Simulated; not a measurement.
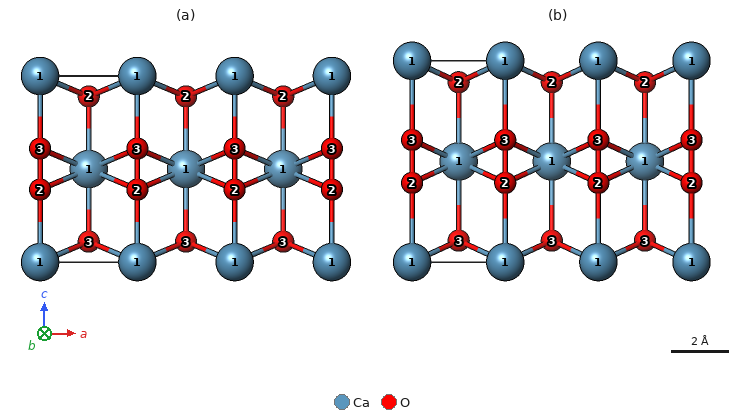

The structure of crystalline CaO$_{2}$ (a generated structure, set up in I4/mmm) (coarse preliminary run) before (left) and after (right) a relaxation, at one scale.

A ball-and-stick model of the conventional cell (2 times the calculation's cell), repeated 3 × 1 × 1 with one cell outlined, seen along the b axis. Lengths and directions refer to the drawn axes.

Case: Sr → Ca on all its sites, cell and atoms relaxed.

Method: DFT PBE, scalar-relativistic, plane waves, PAW.

Input file:
```yaml
crystal:
  lattice:
    - [-1.7138068881, 1.7138068881, 3.2793563824]
    - [1.7138068881, -1.7138068881, 3.2793563824]
    - [1.7138068881, 1.7138068881, -3.2793563824]
  atoms:
    - { symbol: Ca, position: [0.0, 0.0, 0.0] }
    - { symbol: O, position: [0.3898079161, 0.3898079161, 0.0] }
    - { symbol: O, position: [0.6101920839, 0.6101920839, 0.0] }
basis:
  ecutwfc: 420
kpoints:
  mp_grid: { grid: [8, 8, 8] }
hamiltonian:
  xc: pbe
scf:
  occupations: { method: gaussian, width: 0.1 }
output:
  forces: true
  stress: true
  eigenvalues: true
relax:
  adjacent_minimum: "off"
  f_tol: 0.05
  max_steps: 60
  cell: { stress_tol: 0.5 }
```

Q: Describe what moved and what it gained.

A: The largest moves relative to the cell, 0.025 Å, are those of O2 and O3. O3 goes along −c. Ca stays in place. The volume changes by −0.8 %, with a = b 3.428 → 3.282 Å (−4.3 %), c 6.559 → 7.094 Å (+8.2 %). Among the contacts that change: Ca1–O2 2.557 → 2.790 Å, Ca1–Ca1 3.428 → 3.282 Å, Ca1–O2 (another image) 2.529 → 2.441 Å, O2–O3 1.445 → 1.513 Å. Bond angles that change, for instance: Ca1–O2–Ca1 146.8° → 143.9°. The space group stays I4/mmm (No. 139). Over 5 accepted moves (7 points after the start) the energy falls by 41.6 meV per atom. Largest force component: 1.4 eV/Å at the start, 0.0046 eV/Å at the end. Pressure: −1.78 GPa at the start and 0.06 GPa at the end. At 2 points the geometry stayed and the basis and grid were re-selected for the new cell (energy shift of 0.2 meV per atom at most each time). The run took about 10 core-seconds on a shared host.
